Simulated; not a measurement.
## Single-point calculation of RbIO$_{3}$ (part 2 of 2)

The same run, continued: RbIO$_{3}$ (R3m, 5 atoms in the cell); DFT, HSE06, plane waves, PAW, no spin polarisation; cutoff 420 eV, 4×4×4 k-mesh, fixed occupations. The structure derives from a Materials Project entry. The geometry comes from this level: r2SCAN.

Geometry of the input (Å; fractional positions):
```
3.2019  1.8486  2.6360
-3.2019  1.8486  2.6360
0.0000  -3.6973  2.6360
Rb 0.5133  0.5133  0.5133
I  0.0009  0.0009  0.0009
O  0.0370  0.6036  0.0370
O  0.0370  0.0370  0.6036
O  0.6036  0.0370  0.0370
```

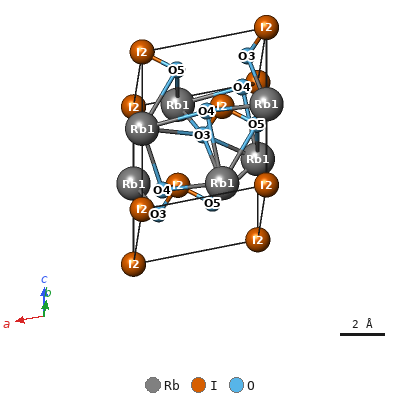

Fig. 1: The structure as given in the input (ball-and-stick view of the cell 3 times as large as that of the calculation, set on its symmetry axes, seen at an oblique angle; atoms are numbered from 1 in the order of the input).

**Output, continued**
```
--- Per-component energies (eV) ---
  E_band       = -599.712996
  E_kinetic    = 912.139617
  E_local      = -3992.295353  (includes V_loc(G=0)·N_el)
  E_nonlocal   = 221.621868
  E_hartree    = 1727.314133
  E_xc         = -386.628853
  E_vxc        = -438.203766  (∫ρ·V_xc dr)
  E_exx        = -127.903983  (= α·E_x^exact, valence–valence)
  E_paw        = -7879.687263  (= ΣΔE_a)
  E_vpaw       = -501.802995  (= ΣTr[D̂ρ^β])
  E_aug_tail   = 0.007250  (compensation charges beyond the density's cutoff)
  E_ewald      = -2959.391659
  E_core_change = -0.806603  (= ΣΔE_core)
  E_smearing   = -0.000000  (= −TS)
  E_closure    = 0.000000  (closes the sum)
  Σ components = -12485.630846   (vs F -12485.630846, Δ=1.82e-12)
--- Forces (eV/Å), atoms counted from 1 ---
  atom   1  Rb    -0.00000000    -0.00000000    -0.02065798
  atom   2  I     -0.00000000    -0.00000000    -0.63921853
  atom   3  O     -0.34779700     0.20080069     0.21993922
  atom   4  O      0.00000000    -0.40160139     0.21993922
  atom   5  O      0.34779700     0.20080069     0.21993922
  max |Σ_I F_I| component: 5.89e-5 eV/Å
--- Stress (GPa, compression-positive) ---
       -0.980159      -0.000000       0.000000
       -0.000000      -0.980159       0.000000
        0.000000       0.000000      -0.355901
  P = ⅓ Tr σ = -0.7721 GPa (-7.721 kbar)
--- Band table (eV; the first three rows and the last of 13) ---
  k-point 0: bands = ["-44.9446", "-44.9446", "-44.7970", "-44.7970", "-44.7334", "-21.7890", "-17.4576", "-14.4052", "-14.4052", "-5.6300", "-4.7567", "-4.7392", "-4.7392", "-2.0019", "-2.0019", "-1.7141", "2.4629", "2.4629", "2.8447", "2.8447", "2.9413", "2.9646", "11.2541", "12.9361", "12.9361", "13.1128", "13.1128"]
  k-point 1: bands = ["-44.9446", "-44.9445", "-44.7970", "-44.7969", "-44.7334", "-21.7821", "-17.3887", "-14.5269", "-14.4015", "-6.1323", "-4.7844", "-4.7135", "-4.7023", "-1.9760", "-1.9687", "-0.6682", "2.2776", "2.3545", "2.5935", "2.7905", "2.9825", "3.1774", "11.2423", "12.2080", "12.6369", "13.4398", "13.5236"]
  k-point 2: bands = ["-44.9447", "-44.9444", "-44.7971", "-44.7968", "-44.7335", "-21.7751", "-17.3136", "-14.6550", "-14.3978", "-6.5047", "-4.7711", "-4.6888", "-4.6875", "-1.9501", "-1.9428", "0.1929", "2.1317", "2.2973", "2.6400", "2.7303", "2.9668", "3.2970", "10.0133", "12.4346", "12.7194", "13.5634", "13.8568"]
  k-point 12: bands = ["-44.9444", "-44.9444", "-44.7970", "-44.7970", "-44.7338", "-21.7591", "-16.9759", "-14.7177", "-14.7177", "-8.1415", "-4.8936", "-4.8829", "-4.8829", "0.2001", "0.2001", "0.2037", "1.7038", "1.7038", "3.1352", "3.1352", "3.5166", "4.4795", "8.4571", "8.4571", "10.2096", "14.8170", "15.4804"]
```

**File rho_z.tsv**
```
# z_ang	rho[e/angstrom^3]
# format = dft-planar-average/11
# lattice	3.201924805	1.848632148	2.636027788
# lattice	-3.201924805	1.848632148	2.636027788
# lattice	0.000000000	-3.697264296	2.636027788
# sites	5
# site	37	0.000000000	0.000000000	4.059053537
# site	53	0.000000000	0.000000000	0.007017908
# site	8	-1.814357470	1.047519774	1.785997166
# site	8	0.000000000	-2.095039548	1.785997166
# site	8	1.814357470	1.047519774	1.785997166
0.000000	1.367029e0
0.141898	1.365590e0
0.283797	1.191108e0
0.425695	9.061766e-1
0.567594	6.074673e-1
0.709492	3.852959e-1
0.851391	2.497208e-1
0.993289	1.662600e-1
1.135187	1.190699e-1
1.277086	1.012891e-1
1.418984	1.089495e-1
1.560883	1.397547e-1
1.702781	1.884177e-1
1.844679	2.452983e-1
1.986578	3.011802e-1
2.128476	3.558027e-1
2.270375	4.200453e-1
2.412273	4.972458e-1
2.554172	5.660278e-1
2.696070	5.875548e-1
2.837968	5.369190e-1
2.979867	4.333188e-1
3.121765	3.204688e-1
3.263664	2.308279e-1
3.405562	1.772828e-1
3.547461	1.575327e-1
3.689359	1.673678e-1
3.831257	2.120881e-1
3.973156	3.284155e-1
4.115054	5.553992e-1
4.256953	8.703911e-1
4.398851	1.180427e0
```

**File v_z.tsv**
```
# z_ang	v_es[eV]	v_tot[eV]
# format = dft-planar-average/11
# xc	hse06
# density_cutoff_ev	1680
# datasets	Rb=:simpson_from_first_knot:soft:fock:shift=0	I=:simpson_from_first_knot:soft:fock:shift=0	O=:simpson_from_first_knot:soft:fock:shift=0
# lattice	3.201924805	1.848632148	2.636027788
# lattice	-3.201924805	1.848632148	2.636027788
# lattice	0.000000000	-3.697264296	2.636027788
# sites	5
# site	37	0.000000000	0.000000000	4.059053537
# site	53	0.000000000	0.000000000	0.007017908
# site	8	-1.814357470	1.047519774	1.785997166
# site	8	0.000000000	-2.095039548	1.785997166
# site	8	1.814357470	1.047519774	1.785997166
0.000000	7.142585e-1	-9.005707e0
0.141898	1.605714e-1	-9.648520e0
0.283797	2.569013e-1	-9.414639e0
0.425695	1.128208e0	-8.173679e0
0.567594	2.632146e0	-6.123365e0
0.709492	4.649956e0	-3.402812e0
0.851391	6.663602e0	-6.569965e-1
0.993289	7.847933e0	1.217442e0
1.135187	8.428445e0	2.327840e0
1.277086	8.563474e0	2.842165e0
1.418984	8.300308e0	2.640605e0
1.560883	7.594390e0	1.758335e0
1.702781	6.303152e0	2.969208e-1
1.844679	4.452970e0	-1.961969e0
1.986578	2.364455e0	-4.515003e0
2.128476	2.503906e-1	-7.104196e0
2.270375	-1.418548e0	-9.183354e0
2.412273	-2.026672e0	-1.005493e1
2.554172	-1.503084e0	-9.627558e0
2.696070	-1.917120e-2	-8.048398e0
2.837968	2.014077e0	-5.757373e0
2.979867	4.100799e0	-3.304488e0
3.121765	5.842505e0	-1.144482e0
3.263664	7.106172e0	5.224025e-1
3.405562	7.809633e0	1.503933e0
3.547461	7.624266e0	1.369302e0
3.689359	6.881087e0	4.352888e-1
3.831257	6.051293e0	-7.894002e-1
3.973156	5.337275e0	-2.129794e0
4.115054	4.232764e0	-3.959283e0
4.256953	2.851251e0	-6.017117e0
4.398851	1.689513e0	-7.703381e0
```

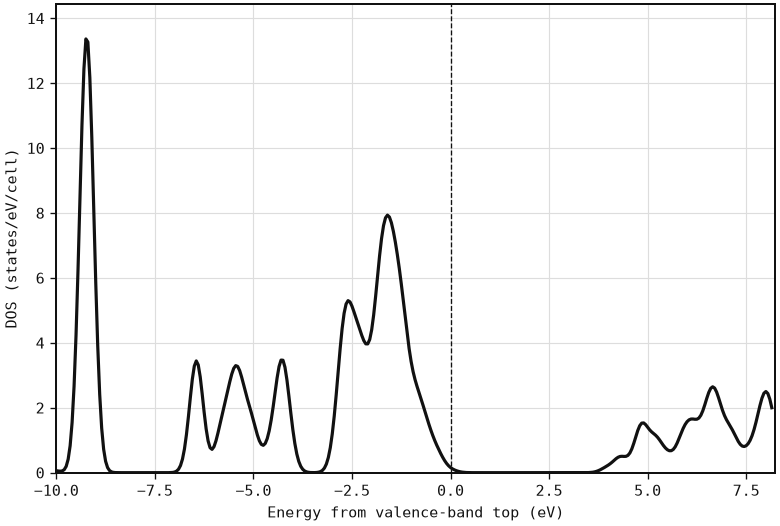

Fig. 2: Density of states (the curve is built from the levels of the k mesh with Gaussians 0.4 eV wide, which also blur the band edges), with energies from the valence-band top. There is a gap of 3.98 eV on the k-point mesh. Small ripples come from the finite k-point mesh.

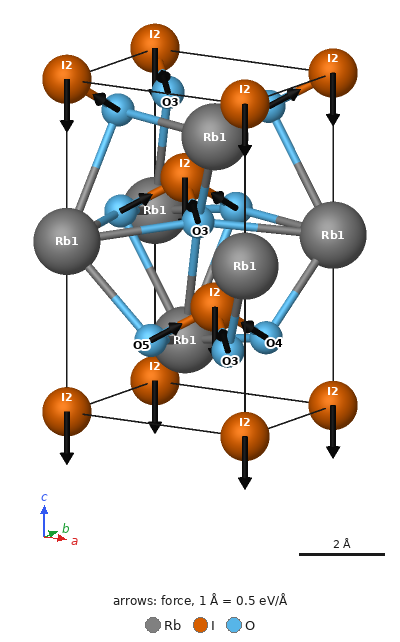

Fig. 3: Forces on the atoms as black arrows (ball-and-stick view of the cell 3 times as large as that of the calculation, set on its symmetry axes, seen slightly off an axis; atoms are numbered from 1 in the order of the input); the smallest are left out. The largest act on I2 (0.64 eV/Å); all 3 O atoms (0.46 eV/Å). The geometry is not a stationary point of this energy.

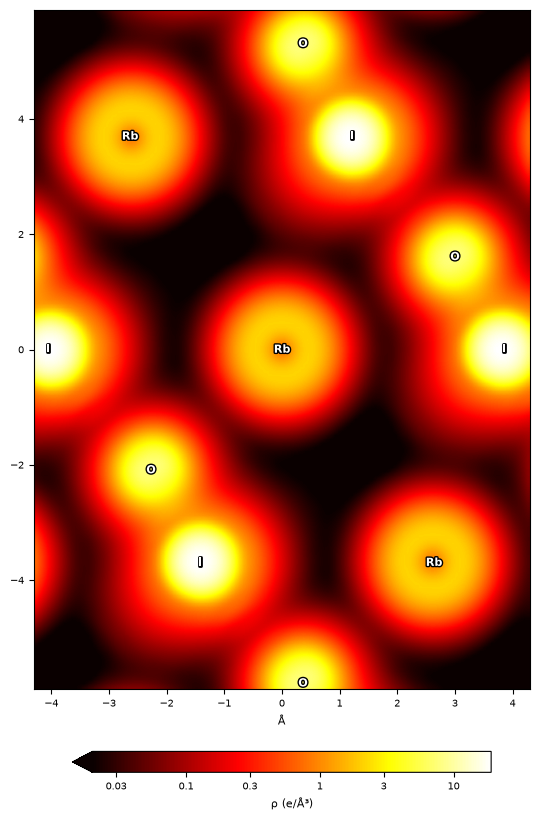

Fig. 4: Valence pseudo-density on the (110) plane of the conventional cell. Atoms in the plane: Rb, I and O. I–O (1.82 Å): ρ at the midpoint is about 1.2 e/Å³. Rb–O (3.09 Å): the density is about 0.07 e/Å³ at the midpoint. Rb–O (3.40 Å): ρ is about 0.04 e/Å³ halfway. Away from the nuclei the density in this plane falls to 0.009 e/Å³ at its lowest. The fields are those of the smooth PAW valence density.

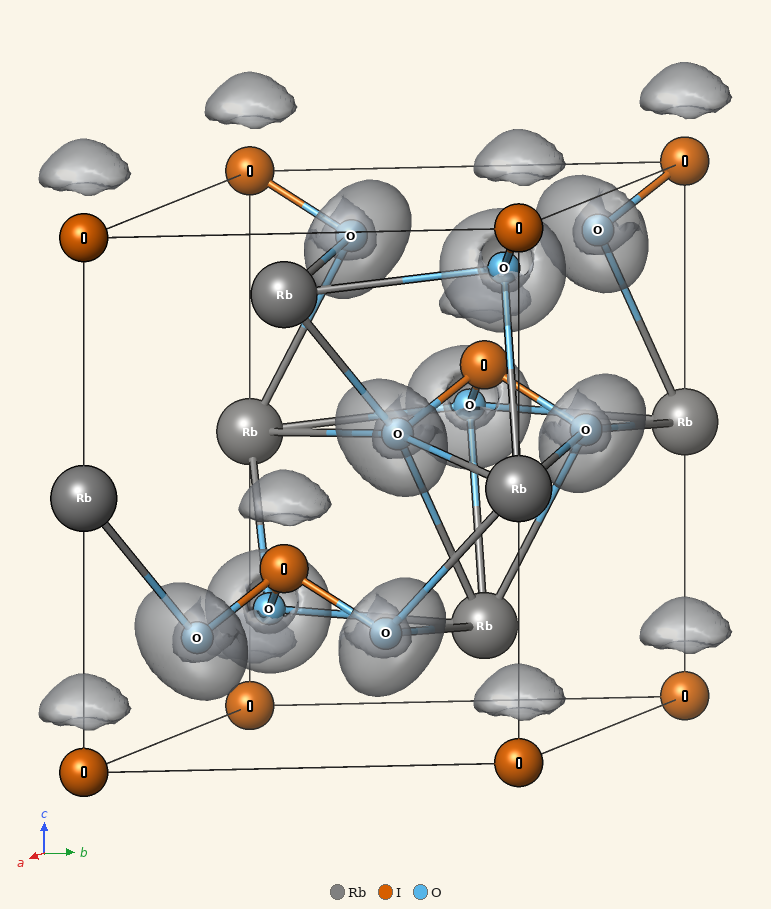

Fig. 5: Isosurface of the electron localisation function at 0.75 (grey), seen slightly off an axis. Core shells and regions of very low density are left out. Sticks mark near contacts. The outline is the cell set on symmetry axes. Values along the shortest contacts: I–O (1.82 Å): the ELF peaks at about 0.70 between the atoms.

Time and hardware: the HSE06 single point behind this (5 atoms in its input) took 2.5 min of wall time on 4 threads of Intel Xeon at 2.5 GHz (Skylake/Cascade Lake), with a peak memory of 1.6 GiB. Command: `dft run input.yaml --threads 4 --pin off --max-ram 4608MiB --backend cpu --events-out ev --progress --plain --runs-dir out`. The host was shared with other jobs. The program was a development build.
